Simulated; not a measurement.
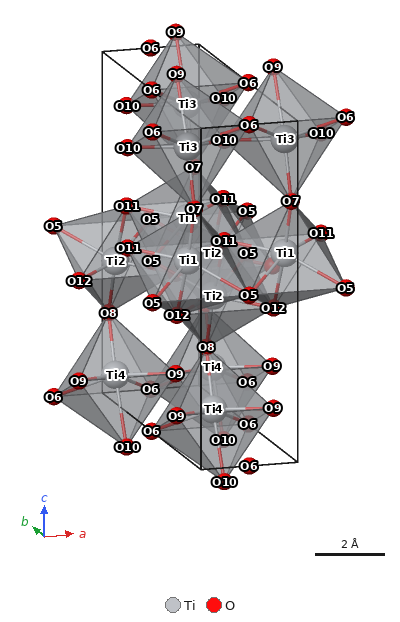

Fig. 1: The input geometry of the first run (polyhedral view of the cell 2 times as large as that of the calculation, set on its symmetry axes, seen slightly off an axis; polyhedra are completed across the faces of the cell; atoms are numbered from 1 in the order of the input). An atom can appear more than once, as a periodic image.

# TiO₂: a changed input and its effect

System: TiO₂ (Cmcm, 12 atoms in the cell).
Method of the first run: Kohn-Sham DFT of a periodic cell, PBE, built-in PAW, no spin polarisation.

The structure derives from a Materials Project entry. Text and figures count atoms from 1; the logs count them from 0 in places.

The input, the first run:
```yaml
crystal:
  lattice:
    - [1.474097, -4.79653, 0.0]
    - [1.474097, 4.79653, 0.0]
    - [0.0, 0.0, 10.235223]
  atoms:
    - { symbol: Ti, position: [0.866913, 0.133087, 0.583142] }
    - { symbol: Ti, position: [0.133087, 0.866913, 0.416858] }
    - { symbol: Ti, position: [0.866913, 0.133087, 0.916858] }
    - { symbol: Ti, position: [0.133087, 0.866913, 0.083142] }
    - { symbol: O, position: [0.5, 0.5, 0.5] }
    - { symbol: O, position: [0.5, 0.5, 0.0] }
    - { symbol: O, position: [0.934235, 0.065765, 0.75] }
    - { symbol: O, position: [0.065765, 0.934235, 0.25] }
    - { symbol: O, position: [0.7544, 0.2456, 0.102866] }
    - { symbol: O, position: [0.2456, 0.7544, 0.897134] }
    - { symbol: O, position: [0.2456, 0.7544, 0.602866] }
    - { symbol: O, position: [0.7544, 0.2456, 0.397134] }
hamiltonian:
  xc: pbe
  pseudopotentials: { kind: paw }
kpoints:
  mp_grid: { grid: [9, 9, 3] }
scf:
  occupations: { method: fermi_dirac, width: 0.05 }
basis:
  ecutwfc: "300 eV"
output:
  forces: true
  stress: true
  eigenvalues: true
  write_density: true
  write_potential: true
  elf: true
  volumetric_format: npy
```

Command:
```bash
dft run input.yaml --threads 4 --pin off --max-ram 11264MiB --backend cpu --events-out ev --progress --plain --runs-dir out
```

Hardware: 4 threads of Arm Neoverse V1, 24 GiB of memory available, shared host.

Output, shortened to warnings, some set-up lines, iterations and results (the first run):
```
Warning: basis.ecutwfc = 300 eV is below the records' recommended 420 eV, and the density's cutoff is lower with it unless basis.ecutrho_ratio is high enough to keep the records' density cutoff: compare with a run at a higher cutoff
Basis set: ecut = 300 eV, 1665 PW (Γ), exchange–correlation on 60×60×120 points (8 copies of the dense FFT grid, shifted against one another)
Symmetry: 8 space group operations
k-points: 50 of 243
Initial density: superposition of atomic densities (neutral atoms: chi_scale 0, normalization atom), corrected by the library's trained network
[...]
SCF iter   1: F=—  HF=-14549.139141 eV  |F-HF|=—  |Δ(HF+E_count)|=         —  Δρ=2.15e-2  dr2=2.33e-1  ethr=1.77e-3  ⟨swp⟩=5.0  Hψ=11461  notcnv=0
SCF iter   2: F=—  HF=-14549.126142 eV  |F-HF|=—  |Δ(HF+E_count)|=   1.30e-2  Δρ=9.45e-3  dr2=7.23e-2  ethr=2.43e-4  ⟨swp⟩=2.0  Hψ=5350  notcnv=0  defer=271
SCF iter   3: F=—  HF=-14549.125426 eV  |F-HF|=—  |Δ(HF+E_count)|=   7.15e-4  Δρ=5.48e-3  dr2=1.32e-2  ethr=7.53e-5  ⟨swp⟩=2.1  Hψ=4263  notcnv=0  defer=271
SCF iter   4: F=—  HF=-14549.129285 eV  |F-HF|=—  |Δ(HF+E_count)|=   3.86e-3  Δρ=2.51e-3  dr2=2.83e-3  ethr=1.38e-5  ⟨swp⟩=2.0  Hψ=3701  notcnv=0  defer=271
SCF iter   5: F=—  HF=-14549.130153 eV  |F-HF|=—  |Δ(HF+E_count)|=   8.69e-4  Δρ=8.62e-4  dr2=5.53e-4  ethr=2.94e-6  ⟨swp⟩=2.0  Hψ=4254  notcnv=0  defer=271
SCF iter   6: F=—  HF=-14549.130152 eV  |F-HF|=—  |Δ(HF+E_count)|=   1.52e-6  Δρ=1.36e-4  dr2=3.72e-5  ethr=5.76e-7  ⟨swp⟩=2.0  Hψ=3900  notcnv=0  defer=271
SCF iter   7: F=—  HF=-14549.129989 eV  |F-HF|=—  |Δ(HF+E_count)|=   1.63e-4  Δρ=3.75e-5  dr2=3.76e-6  ethr=3.88e-8  ⟨swp⟩=2.0  Hψ=4351  notcnv=0  defer=271
SCF iter   8: F=—  HF=-14549.129991 eV  |F-HF|=—  |Δ(HF+E_count)|=   1.61e-6  Δρ=4.69e-5  dr2=3.02e-6  ethr=3.91e-9  ⟨swp⟩=2.0  Hψ=4348  notcnv=0  defer=271
SCF iter   9: F=—  HF=-14549.129991 eV  |F-HF|=—  |Δ(HF+E_count)|=   3.73e-7  Δρ=8.54e-6  dr2=1.38e-7  ethr=3.14e-9  ⟨swp⟩=2.0  Hψ=4039  notcnv=0  defer=271
SCF iter  10: F=-14549.129991 eV  HF=-14549.129991 eV  |F-HF|=1.19e-8  |Δ(HF+E_count)|=   9.58e-8  Δρ=2.35e-6  dr2=1.27e-8  ethr=1.04e-10  ⟨swp⟩=13.4  Hψ=19782  notcnv=0
SCF 1 converged in 10 iterations: F = -14549.129991 eV  dr2 = 1.27e-8
SCF converged after 10 iterations
Free energy (F): -14549.129991 eV
Harris-Foulkes:  -14549.129991 eV  (|F-HF|=1.19e-8)
Internal energy: -14549.129991 eV  (E = F + TS)
E sigma→0 (E₀):  -14549.129991 eV
Fermi energy:    7.601945 eV
--- Per-component energies (eV) ---
  E_band       = -997.303883
  E_kinetic    = 2514.091247
  E_local      = -7900.454702  (includes V_loc(G=0)·N_el)
  E_nonlocal   = 374.117478
  E_hartree    = 3110.137581
  E_xc         = -990.265627
  E_vxc        = -1253.909814  (∫ρ·V_xc dr)
  E_paw        = -5439.356573  (= ΣΔE_a)
  E_vpaw       = -951.494452  (= ΣTr[D̂ρ^β])
  E_aug_tail   = 0.074644  (compensation charges beyond the density's cutoff)
  E_ewald      = -6217.474039
  E_smearing   = -0.000000  (= −TS)
  E_closure    = 0.000000  (closes the sum)
  Σ components = -14549.129991   (vs F -14549.129991, Δ=0.00e0)
--- Forces (eV/Å), atoms counted from 1 ---
  atom   1  Ti     0.00000000     0.27701671     0.40547347
  atom   2  Ti     0.00000000    -0.27701671    -0.40547347
  atom   3  Ti     0.00000000     0.27701671    -0.40547347
  atom   4  Ti     0.00000000    -0.27701671     0.40547347
  atom   5  O     -0.00000000     0.00000000     0.00000000
  atom   6  O     -0.00000000     0.00000000     0.00000000
  atom   7  O      0.00000000     0.19869639     0.00000000
  atom   8  O      0.00000000    -0.19869639     0.00000000
  atom   9  O      0.00000000     0.37423076    -0.08934073
  atom  10  O     -0.00000000    -0.37423076     0.08934073
  atom  11  O     -0.00000000    -0.37423076    -0.08934073
  atom  12  O      0.00000000     0.37423076     0.08934073
  max |Σ_I F_I| component: 1.11e-16 eV/Å
--- Stress (GPa, compression-positive) ---
       -2.750292       0.000000       0.000000
        0.000000      -2.385643       0.000000
        0.000000       0.000000      -2.481322
  P = ⅓ Tr σ = -2.5391 GPa (-25.391 kbar)
```

For the second run the input was changed thus:
```diff
-  mp_grid: { grid: [9, 9, 3] }
+  mp_grid: { grid: [16, 16, 5] }
-basis:
-  ecutwfc: "300 eV"
-  write_density: true
-  write_potential: true
-  elf: true
-  volumetric_format: npy
```

Predict how the results change.

The free energy of the second run is 347.8 meV per atom lower, the joint effect of these numerical settings. The pressure goes from −2.54 to −1.39 GPa. The largest force goes from 0.491 to 0.184 eV/Å. The SCF takes 9 iterations against 10. The irreducible k-points go from 50 to 219. The plane waves at Γ go from 1665 to 2803. On the same kind of shared host the second run took about 4.5 times as long.

Output, shortened to warnings, some set-up lines, iterations and results (the second run):
```
Basis set: ecut = 420 eV, 2803 PW (Γ), exchange–correlation on 72×72×144 points (8 copies of the dense FFT grid, shifted against one another)
Symmetry: 8 space group operations
k-points: 219 of 1280
Initial density: superposition of atomic densities (neutral atoms: chi_scale 0, normalization atom), corrected by the library's trained network
[...]
SCF iter   1: F=—  HF=-14553.302693 eV  |F-HF|=—  |Δ(HF+E_count)|=         —  Δρ=5.03e-3  dr2=2.74e-2  ethr=1.77e-3  ⟨swp⟩=5.0  Hψ=50071  notcnv=0
SCF iter   2: F=—  HF=-14553.303126 eV  |F-HF|=—  |Δ(HF+E_count)|=   4.33e-4  Δρ=2.78e-3  dr2=6.64e-3  ethr=2.85e-5  ⟨swp⟩=2.1  Hψ=21488  notcnv=0  defer=1118
SCF iter   3: F=—  HF=-14553.302948 eV  |F-HF|=—  |Δ(HF+E_count)|=   1.77e-4  Δρ=1.41e-3  dr2=1.64e-3  ethr=6.92e-6  ⟨swp⟩=2.0  Hψ=17463  notcnv=0  defer=680
SCF iter   4: F=—  HF=-14553.303377 eV  |F-HF|=—  |Δ(HF+E_count)|=   4.29e-4  Δρ=6.94e-4  dr2=7.91e-4  ethr=1.71e-6  ⟨swp⟩=2.0  Hψ=17255  notcnv=0  defer=680
SCF iter   5: F=—  HF=-14553.303359 eV  |F-HF|=—  |Δ(HF+E_count)|=   1.80e-5  Δρ=1.55e-4  dr2=7.32e-5  ethr=8.24e-7  ⟨swp⟩=2.0  Hψ=16739  notcnv=0  defer=680
SCF iter   6: F=—  HF=-14553.303333 eV  |F-HF|=—  |Δ(HF+E_count)|=   2.58e-5  Δρ=6.43e-5  dr2=1.09e-5  ethr=7.63e-8  ⟨swp⟩=2.0  Hψ=17283  notcnv=0  defer=680
SCF iter   7: F=—  HF=-14553.303336 eV  |F-HF|=—  |Δ(HF+E_count)|=   2.90e-6  Δρ=2.93e-5  dr2=1.17e-6  ethr=1.14e-8  ⟨swp⟩=2.0  Hψ=17456  notcnv=0  defer=680
SCF iter   8: F=—  HF=-14553.303337 eV  |F-HF|=—  |Δ(HF+E_count)|=   9.48e-7  Δρ=3.25e-5  dr2=1.48e-6  ethr=1.22e-9  ⟨swp⟩=2.0  Hψ=19030  notcnv=0  defer=680
SCF iter   9: F=-14553.303337 eV  HF=-14553.303337 eV  |F-HF|=3.28e-8  |Δ(HF+E_count)|=   1.42e-7  Δρ=5.37e-6  dr2=3.87e-8  ethr=1.04e-10  ⟨swp⟩=8.0  Hψ=54776  notcnv=0
SCF 1 converged in 9 iterations: F = -14553.303337 eV  dr2 = 3.87e-8
SCF converged after 9 iterations
Free energy (F): -14553.303337 eV
Harris-Foulkes:  -14553.303337 eV  (|F-HF|=3.28e-8)
Internal energy: -14553.303337 eV  (E = F + TS)
E sigma→0 (E₀):  -14553.303337 eV
Fermi energy:    7.618961 eV
--- Per-component energies (eV) ---
  E_band       = -992.945578
  E_kinetic    = 2486.646595
  E_local      = -7903.939194  (includes V_loc(G=0)·N_el)
  E_nonlocal   = 395.739067
  E_hartree    = 3112.917374
  E_xc         = -982.924365
  E_vxc        = -1244.471351  (∫ρ·V_xc dr)
  E_paw        = -5444.288455  (= ΣΔE_a)
  E_vpaw       = -952.764933  (= ΣTr[D̂ρ^β])
  E_aug_tail   = 0.019679  (compensation charges beyond the density's cutoff)
  E_ewald      = -6217.474039
  E_smearing   = -0.000000  (= −TS)
  E_closure    = -0.000000  (closes the sum)
  Σ components = -14553.303337   (vs F -14553.303337, Δ=0.00e0)
--- Forces (eV/Å), atoms counted from 1 ---
  atom   1  Ti    -0.00000000     0.10908165     0.14852110
  atom   2  Ti    -0.00000000    -0.10908165    -0.14852110
  atom   3  Ti    -0.00000000     0.10908165    -0.14852110
  atom   4  Ti    -0.00000000    -0.10908165     0.14852110
  atom   5  O     -0.00000000     0.00000000    -0.00000000
  atom   6  O     -0.00000000     0.00000000     0.00000000
  atom   7  O      0.00000000     0.07336515     0.00000000
  atom   8  O      0.00000000    -0.07336515     0.00000000
  atom   9  O     -0.00000000     0.12380968    -0.05313099
  atom  10  O     -0.00000000    -0.12380968     0.05313099
  atom  11  O     -0.00000000    -0.12380968    -0.05313099
  atom  12  O     -0.00000000     0.12380968     0.05313099
  max |Σ_I F_I| component: 4.16e-17 eV/Å
--- Stress (GPa, compression-positive) ---
       -1.494699       0.000000       0.000000
        0.000000      -1.274728       0.000000
        0.000000       0.000000      -1.403199
  P = ⅓ Tr σ = -1.3909 GPa (-13.909 kbar)
```

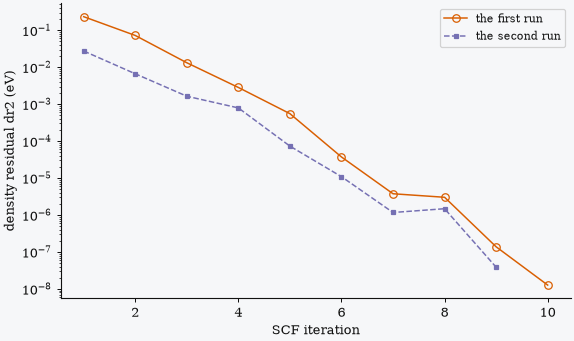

Fig. 2: Convergence of the two runs: density residual dr2 against the SCF iteration. The first run takes 10 iterations in all, and the second run takes 9.

The two runs side by side:

| quantity | the first run | the second run |
| --- | --- | --- |
| outcome | converged | converged |
| free energy per atom (eV) | −1212.4275 | −1212.7753 |
| gap on the mesh (eV) | 2.54 | 2.56 |
| pressure (GPa) | −2.54 | −1.39 |
| largest force (eV/Å) | 0.491 | 0.184 |
| SCF iterations | 10 | 9 |
| irreducible k-points | 50 | 219 |
| plane waves at Γ | 1665 | 2803 |
| wall time (shared host) | 6.5 s | 29 s |

For the first run: Warnings: the cutoff is below the recommended one.
